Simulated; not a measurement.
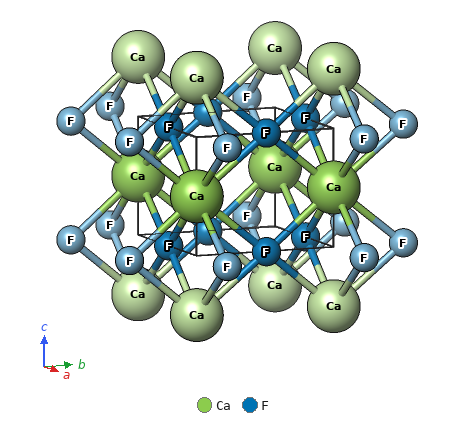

An orthographic ball-and-stick view of the structure, slightly off an axis. The simulation cell is outlined; an atom on or near a face, edge or corner is repeated at each equivalent position. Bonded neighbours in the next cells are drawn too, in fainter colours.

Input
```yaml
crystal:
  lattice:
    - [3.749573, 0.0, 0.0]
    - [0.0, 3.749573, 0.0]
    - [0.0, 0.0, 3.022894]
  atoms:
    - { symbol: Ca, position: [0.0, 0.0, 0.5] }
    - { symbol: F, position: [0.0200022776, 0.5, 0.0] }
    - { symbol: F, position: [0.5200022776, 0.0, 0.0] }
basis:
  ecutwfc: 420
kpoints:
  mp_grid: { grid: [6, 6, 8] }
hamiltonian:
  xc: pbe
scf:
  occupations: { method: gaussian, width: 0.05 }
output:
  forces: true
  stress: true
  eigenvalues: true
```

Electronic-structure method: DFT PBE, scalar-relativistic, plane waves, PAW. Parameters: a cutoff energy of 420 eV, a 6×6×8 mesh of k-points, Gaussian smearing of 0.05 eV, no spin polarisation.

> Classify it as metallic or gapped, with the value.

An insulator at this level, with a gap of 5.18 eV on the k-mesh (the true edges may lie between mesh points, so the gap can be somewhat smaller).

> How far is the cell from zero pressure?

The computed pressure is 0.0 GPa, close to zero.

It goes back to a structure listed in the Materials Project. The cell was then strained or its atoms displaced on purpose. It was the input of a calculation with the program.

Timing: the PBE single point behind this (3 atoms in its input) needed 6 s of wall time on one thread (processor not recorded). The program was a development build.
